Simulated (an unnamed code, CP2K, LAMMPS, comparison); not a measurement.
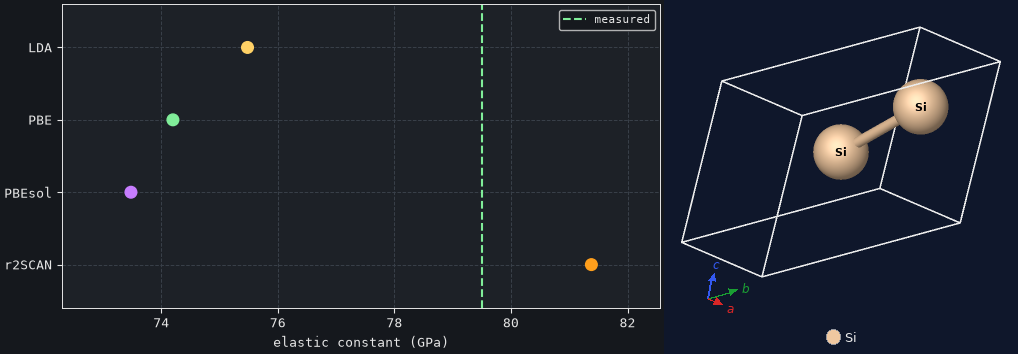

Elastic constant C44 by several levels of theory beside the measured value for Si (diamond cubic), space group Fd-3m (No. 227). The cell is drawn beside the plot.

The measurement: picosecond acoustics phonon imaging; undoped single-crystal [100] platelet, 42 um thick, Al coated.

Settings: LDA: 420 eV, k mesh 12×12×12, own relaxed cell; PBE: 420 eV, k mesh 10×10×10, own relaxed cell; PBEsol: 420 eV, k mesh 12×12×12, own relaxed cell; r2SCAN: 500 eV, k mesh 10×10×10, own relaxed cell.

Where a cell is printed it is the start; the values come from the cell relaxed at the level named.

The measured value is 79.5 GPa. Nearest: r2SCAN. From nearest to farthest: r2SCAN 81.38 (+2.4 %); LDA 75.48 (−5.1 %); PBE 74.20 (−6.7 %); PBEsol 73.48 (−7.6 %) (values in GPa). The measurement lies within the span of the levels.

How it was computed, with the unnamed code: density functional and related methods for the ideal system with static nuclei, beside a published experiment.

```
                setting  value
measurement temperature  300 K
```

Starting cell:
```xyz
2
Lattice="0.0000 2.7136 2.7136 2.7136 0.0000 2.7136 2.7136 2.7136 0.0000" Properties=species:S:1:pos:R:3 pbc="T T T"
Si    4.0703    4.0703    4.0703
Si    2.7136    2.7136    2.7136
```

Caveats: about the measurement: Fit of group-velocity curves to imaging pattern; fast transverse mode not detected; values printed as those used for the overlaid curves, close to literature ultrasonic values; about the measurement and the calculation: same tensor component in the cubic axes; adiabatic room-temperature value beside the static one, though the printed value is close to the literature ultrasonic one; runs made as convergence tests (coarser mesh, lower cutoff, thinner slab) are left out here.

Notes kept with the whole set of runs made for this paper; some concern runs or levels that aren't shown here:
- Warning in the output of PBE, cutoff lowered to 240 eV elastic on 10×10×10: Warning: basis.ecutwfc = 240 eV is below the records' recommended 420 eV, and the density's cutoff is lower with it unless basis.ecutrho_ratio is high enough to keep the records' density cutoff: compare with a run at a higher cutoff
- Levels with a program named in square brackets are cheap methods (force fields, semi-empirical and tight-binding models, small bases), run as shipped; force fields were fitted by their makers to measured properties of such substances, so their agreement is no prediction.
- Some levels began from another cell of the same structure; their results are brought to the same axes.
- The levels marked 'coarse k mesh' or 'cutoff lowered' are unconverged on purpose, to show what the saving costs.
- The runs used are flagged as follows: the cutoff lies below the one recommended for the datasets (PBE, cutoff lowered to 240 eV elastic on 10×10×10).
- A check of the database entry that serves as start cell says: about 0.1 % short. It is no reference to that extent; relaxed levels don't depend on it.

Time and hardware: PBE single point in the unnamed code (6 runs), 0.91 to 1.2 s each on 2 threads; PBEsol cell relaxation in the unnamed code, 1.7 s on 2 threads; r2SCAN cell relaxation in the unnamed code, 5.1 s on one thread; PBE+D3(BJ) cell relaxation in the unnamed code, 5.5 s on one thread; LDA elastic-constant run in the unnamed code, 39 s on one thread; PBEsol elastic-constant run in the unnamed code, 64 s on one thread. This isn't a like-for-like benchmark. Some hosts were shared, and the unnamed code was a development build.
